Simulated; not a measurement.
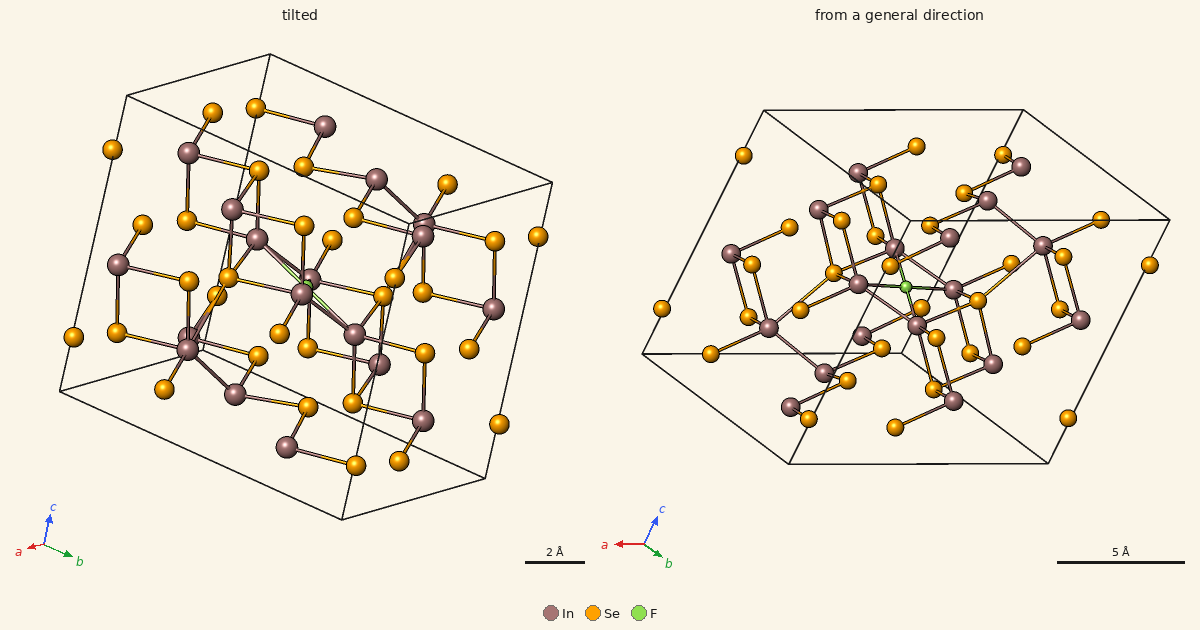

This ball-and-stick model is shown slightly off an axis and from a general direction. The parallelepiped is the supercell. The host is InSe, in a cell of 36 sites, and the cell is neutral.

**Spot the defect.**

An interstitial fluorine atom. It is bonded to four In at about 2.5 Å.

Computational set-up: DFT PBE+D3(BJ), scalar-relativistic, plane waves, PAW, wavefunction cutoff 420 eV, a 2×2×2 sampling of the Brillouin zone, Gaussian smearing of 0.01 eV, collinear spins.

**Is the defect magnetic?**

No net moment in this solution.

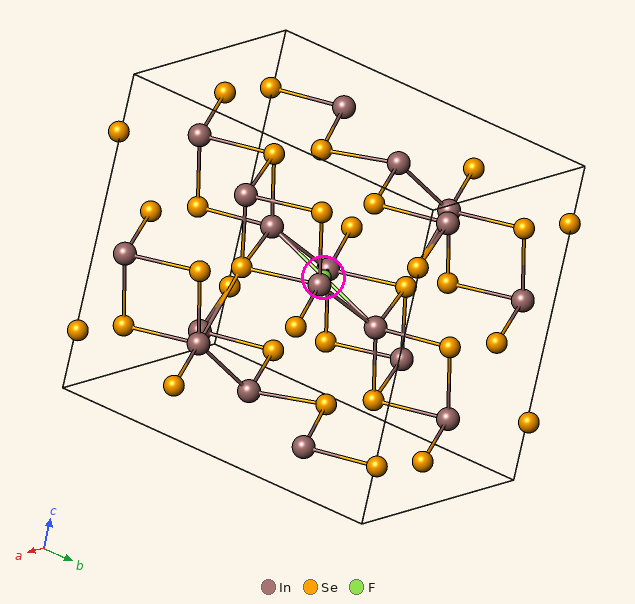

The same cell with a ring at the defect's site.

The atoms were relaxed in the host's cell with DFT PBE+D3(BJ), scalar-relativistic, plane waves, PAW.

The PBE+D3(BJ) relaxation behind this (37 atoms in its input) took 2.5 min of wall time on 4 threads of AMD EPYC 9R45 (Zen 5), with a peak memory of 5.7 GiB. The machine was shared with other jobs. The program was a development build.
